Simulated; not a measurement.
**Geometry relaxation, with input and output: GaSb (part 2 of 2)**

GaSb (I-4m2, 2 atoms in the cell); DFT PBE, scalar-relativistic, plane waves, PAW, no spin polarisation; cutoff 420 eV, 16×16×16 k-mesh, Gaussian smearing of 0.1 eV. The structure derives from a Materials Project entry.

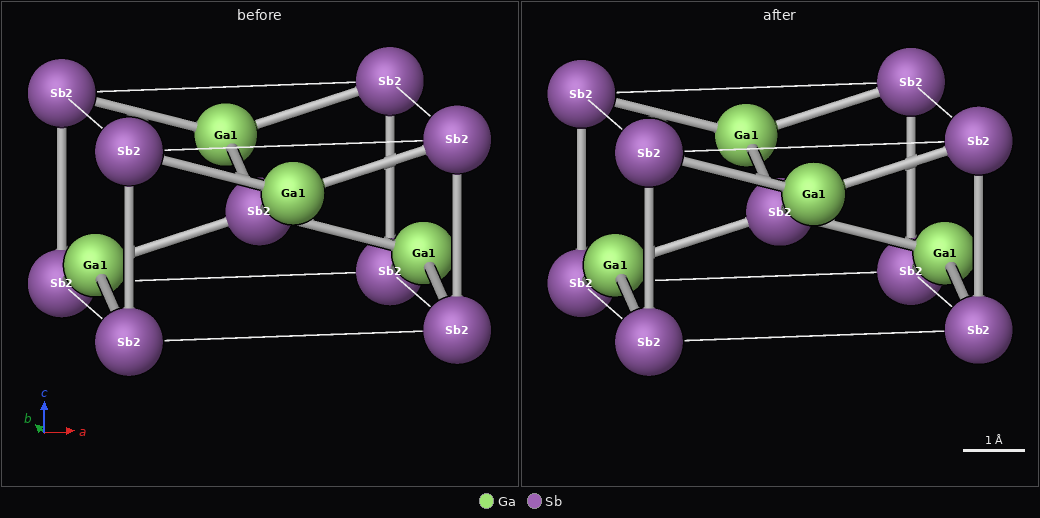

Before (left) and after (right) the relaxation, at one scale (ball-and-stick view of the cell 2 times as large as that of the calculation, set on its symmetry axes, seen slightly off an axis). No atom moves by more than 0.005 Å relative to the cell. The drawn cell changes as follows: a = b 5.507 → 5.531 Å (+0.4 %), c 3.181 → 3.162 Å (−0.6 %); the volume changes by +0.3 %. Among the contacts that change: Sb2–Sb2 3.181 → 3.162 Å, Ga1–Sb2 2.866 → 2.876 Å. The space group stays I-4m2 (No. 119). After 3 geometry steps the energy has fallen by 0.3 meV per atom. All forces vanish by symmetry, so only the cell relaxes. The pressure goes from 0.20 to 0.00 GPa. A last SCF at the same geometry on a re-selected plane-wave basis shifts the energy by next to nothing (0.0 meV per atom). (Atoms are counted from 1 in the order of the input.)

```
basis re-selected at this cell: Δ(F+E_penalty+E_count) = -3.342e-5 eV, ΔP = -0.000 GPa vs the last step (what re-selecting the basis moved, of the pressure what is left beyond the Pulay correction that the steps carried, after the strain that the cell walked since its last selection, with what the two solves' SCF thresholds leave and, on support functions, any second-order correction that the steps lacked; it is no measure of the basis error at this ecutwfc). This SCF's stress stands 2.15e-3 GPa from its target on what of the cell is left free (relax.cell.stress_tol is 5.00e-2 GPa) and its largest allowed force component is 2.60e-17 eV/Å (relax.f_tol is 5.00e-3 eV/Å): within both
SCF converged after 6 iterations
Free energy (F): -10267.451371 eV
Harris-Foulkes:  -10267.451371 eV  (|F-HF|=0.00e0)
Internal energy: -10267.447353 eV  (E = F + TS)
E sigma→0 (E₀):  -10267.449362 eV
Entropy (-TS):   -0.004017 eV (-2.009 meV/atom)
Fermi energy:    9.898569 eV
--- Per-component energies (eV) ---
  E_band       = -199.297984
  E_kinetic    = 321.261162
  E_local      = -3366.954719  (includes V_loc(G=0)·N_el)
  E_nonlocal   = 784.994600
  E_hartree    = 1558.517888
  E_xc         = -207.471062
  E_vxc        = -153.975101  (∫ρ·V_xc dr)
  E_paw        = -6561.784119  (= ΣΔE_a)
  E_vpaw       = -901.659663  (= ΣTr[D̂ρ^β])
  E_aug_tail   = -0.000117  (compensation charges beyond the density's cutoff)
  E_ewald      = -2796.010986
  E_smearing   = -0.004017  (= −TS)
  E_closure    = 0.000000  (closes the sum)
  Σ components = -10267.451371   (vs F -10267.451371, Δ=0.00e0)
--- Forces (eV/Å), atoms counted from 1 ---
  atom   1  Ga    -0.00000000     0.00000000     0.00000000
  atom   2  Sb    -0.00000000     0.00000000    -0.00000000
  max |Σ_I F_I| component: 5.90e-17 eV/Å
--- Stress (GPa, compression-positive) ---
       -0.001534       0.000000       0.000000
        0.000000      -0.001534       0.000000
        0.000000       0.000000      -0.002148
  P = ⅓ Tr σ = -0.0017 GPa (-0.017 kbar)
--- Band table (eV; the first three rows and the last of 349) ---
  k-point 0: bands = ["-19.1303", "-19.0261", "-19.0261", "-19.0130", "-19.0115", "-5.0321", "-4.9417", "-4.9370", "-4.9156", "-4.9156", "-2.0188", "6.8576", "8.0134", "8.0134", "13.3217", "15.0210", "16.9400", "16.9400"]
  k-point 1: bands = ["-19.1303", "-19.0261", "-19.0260", "-19.0131", "-19.0113", "-5.0317", "-4.9425", "-4.9366", "-4.9157", "-4.9153", "-1.9849", "6.3898", "8.0540", "8.4072", "13.5030", "14.9536", "16.5906", "16.7448"]
  k-point 2: bands = ["-19.1303", "-19.0261", "-19.0257", "-19.0133", "-19.0106", "-5.0307", "-4.9449", "-4.9354", "-4.9159", "-4.9142", "-1.8842", "5.5806", "8.1750", "9.0063", "14.0303", "14.7396", "15.9911", "16.2466"]
  k-point 348: bands = ["-19.1302", "-19.0235", "-19.0235", "-19.0192", "-18.9992", "-5.0251", "-5.0218", "-4.9097", "-4.9097", "-4.9078", "0.5461", "3.9682", "4.9624", "4.9624", "13.4950", "15.0291", "20.1445", "20.1445"]
--- Relaxed structure (4 steps of the walk, 4 accepted, 1 SCFs on fresh bases) ---
  F+E_penalty+E_count = -10267.45137090 eV   max|allowed force component| = 2.602e-17 eV/Å   (the final SCF, on the basis selected at the relaxed cell)
  cell:  # Å, volume = 48.3767 Å³
    - [-2.7657340133115027, 2.7657340133115027, 1.5810862173755051]
    - [2.7657340133115027, -2.7657340133115027, 1.5810862173755051]
    - [2.7657340133115027, 2.7657340133115027, -1.5810862173755051]
  atoms:
    - { symbol: Ga, position: [0.25000000000000006, 0.75, 0.5] }
    - { symbol: Sb, position: [-1.5134229185412806e-35, 2.3117747740010857e-35, 3.8251976925423663e-35] }
```

**Trajectory as extended XYZ (Å, eV, eV/Å), 5 frames, from step=1 to step=5**
```
2
Lattice="-2.7534 2.7534 1.5907 2.7534 -2.7534 1.5907 2.7534 2.7534 -1.5907" Properties=species:S:1:pos:R:3:forces:R:3 step=1 energy=-10267.45068 pressure_GPa=0.20
Ga    2.7534    0.0000    0.7954    0.0000   0.0000   0.0000
Sb    0.0000    0.0000    0.0000    0.0000   0.0000   0.0000
2
Lattice="-2.7629 2.7629 1.5864 2.7629 -2.7629 1.5864 2.7629 2.7629 -1.5864" Properties=species:S:1:pos:R:3:forces:R:3 step=2 energy=-10267.45121 pressure_GPa=-0.05
Ga    2.7629    0.0000    0.7932    0.0000   0.0000   0.0000
Sb    0.0000    0.0000    0.0000    0.0000   0.0000   0.0000
2
Lattice="-2.7660 2.7660 1.5792 2.7660 -2.7660 1.5792 2.7660 2.7660 -1.5792" Properties=species:S:1:pos:R:3:forces:R:3 step=3 energy=-10267.45133 pressure_GPa=0.04
Ga    2.7660    0.0000    0.7896    0.0000   0.0000   0.0000
Sb    0.0000    0.0000    0.0000    0.0000   0.0000   0.0000
2
Lattice="-2.7657 2.7657 1.5811 2.7657 -2.7657 1.5811 2.7657 2.7657 -1.5811" Properties=species:S:1:pos:R:3:forces:R:3 step=4 energy=-10267.45134 pressure_GPa=-0.00
Ga    2.7657    0.0000    0.7905    0.0000   0.0000   0.0000
Sb    0.0000    0.0000    0.0000    0.0000   0.0000   0.0000
2
Lattice="-2.7657 2.7657 1.5811 2.7657 -2.7657 1.5811 2.7657 2.7657 -1.5811" Properties=species:S:1:pos:R:3:forces:R:3 step=5 energy=-10267.45137 pressure_GPa=-0.00
Ga    2.7657    0.0000    0.7905    0.0000   0.0000   0.0000
Sb    0.0000    0.0000    0.0000    0.0000   0.0000   0.0000
```

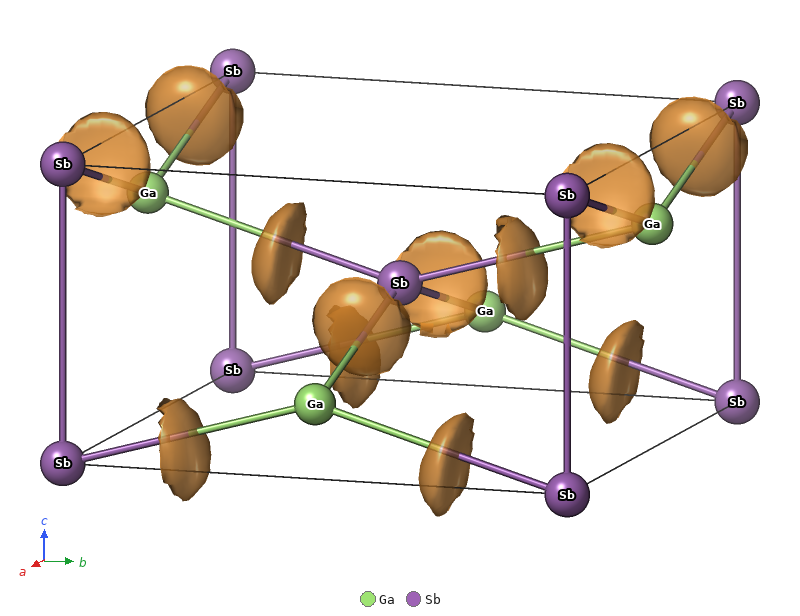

Isosurface of the electron localisation function at 0.55 (orange), seen slightly off an axis. Core shells and regions of very low density are left out. Sticks mark near contacts. The outline is the cell set on symmetry axes. Values along some short contacts: Ga–Sb (2.88 Å): the ELF peaks at about 0.60 between the atoms. In a PAW calculation such maps are meaningful between the atoms, not at the nuclei.

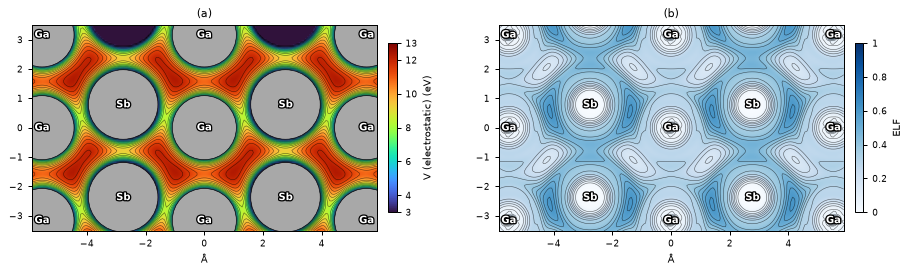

(a) electrostatic potential (local pseudopotential plus Hartree) felt by an electron; (b) electron localisation function on the (010) plane of the conventional cell. Grey discs, where drawn, cover atomic cores. The section cuts through Ga and Sb sites. Ga–Sb (2.88 Å): the ELF peaks at about 0.60 between the atoms. Sb–Sb (3.16 Å): the ELF is about 0.45 at the midpoint (nearly free electrons, as in a simple metal). The strong features right at Ga lie inside the PAW spheres (semicore, d or f shells) and say nothing about bonding. Outside the cores the potential energy rises away from the atoms and is highest about 1.8 Å from the nearest atoms; outside the discs it spans about 9 eV, and its zero is arbitrary.

The run was set up as follows.

**Input file**
```yaml
crystal:
  lattice:
    - [-2.753434, 2.753434, 1.590707]
    - [2.753434, -2.753434, 1.590707]
    - [2.753434, 2.753434, -1.590707]
  atoms:
    - { symbol: Ga, position: [0.25, 0.75, 0.5] }
    - { symbol: Sb, position: [0.0, 0.0, 0.0] }
basis:
  ecutwfc: 420
kpoints:
  mp_grid: { grid: [16, 16, 16] }
hamiltonian:
  xc: pbe
scf:
  occupations: { method: gaussian, width: 0.1 }
output:
  forces: true
  stress: true
  eigenvalues: true
  write_density: true
  write_potential: true
  elf: true
  volumetric_format: npy
relax:
  adjacent_minimum: "off"
  f_tol: 0.005
  max_steps: 80
  cell: { stress_tol: 0.05 }
```

Launch command:
```bash
dft run input.yaml --threads 1 --pin off --max-ram 2048MiB --backend cpu --events-out ev --progress --plain --runs-dir out
```

**Key numbers**

```json
{"quantity": "outcome", "value": "converged"}
{"quantity": "space group (tolerance 0.01 Å)", "value": "I-4m2 (119)"}
{"quantity": "electrons treated", "value": "28"}
{"quantity": "free energy", "value": "−10267.4514 eV"}
{"quantity": "Fermi energy", "value": "9.899 eV"}
{"quantity": "gap on the k-point mesh", "value": "none (metallic)"}
{"quantity": "pressure", "value": "0.00 GPa"}
{"quantity": "final volume", "value": "48.38 Å³"}
{"quantity": "largest force (length of the vector) at the end", "value": "under 0.001 eV/Å"}
{"quantity": "final cell", "value": "a = 4.219 Å, b = 4.219 Å, c = 4.219 Å, α = 98.07°, β = 98.07°, γ = 135.98°"}
{"quantity": "hardware", "value": "1 thread of AMD EPYC (Zen 5), 32 GiB of memory available, shared host"}
{"quantity": "wall time", "value": "50 s"}
{"quantity": "peak memory", "value": "0.7 GiB"}
```
